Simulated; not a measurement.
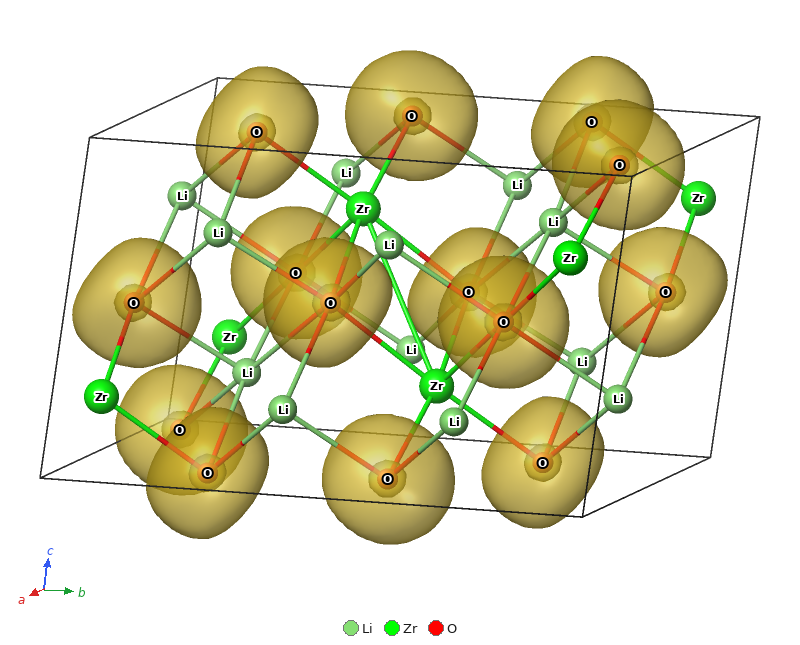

*Li$_{2}$ZrO$_{3}$. Isosurface of the electron localisation function at 0.6 (yellow), seen slightly off an axis. Only the valence region is drawn (cores and ρ < 0.01 e/Å³ removed). Sticks mark near contacts.*

Space group C2/c.

The calculation used an electronic-structure code, DFT PBE, scalar-relativistic, plane waves, PAW.

Question: Describe the localisation domains.

Answer: The ELF exceeds this value in twelve regions wrapped around O (the valence shell of each), counted in one cell of 24 atoms. Any copies at cell faces, edges or corners count once.

Values along some short contacts:
Li–O (2.06 Å): the ELF peaks at about 0.85 in the valence shell of O, 0.6 Å from its nucleus, and falls to about 0 next to Li (a largely ionic contact). Zr–O (2.09 Å): the ELF peaks at about 0.85 in the valence shell of O, 0.6 Å from its nucleus, and drops to about 0.20 between the two atoms (no shared electron pair shows on this line).

Timing: the PBE cell relaxation behind this (12 atoms in its input) needed 46 s of wall time on one thread of Intel Xeon 6975P-C (Granite Rapids), with a peak memory of 0.67 GiB. The host was shared, so the time is rough. The program was a development build.
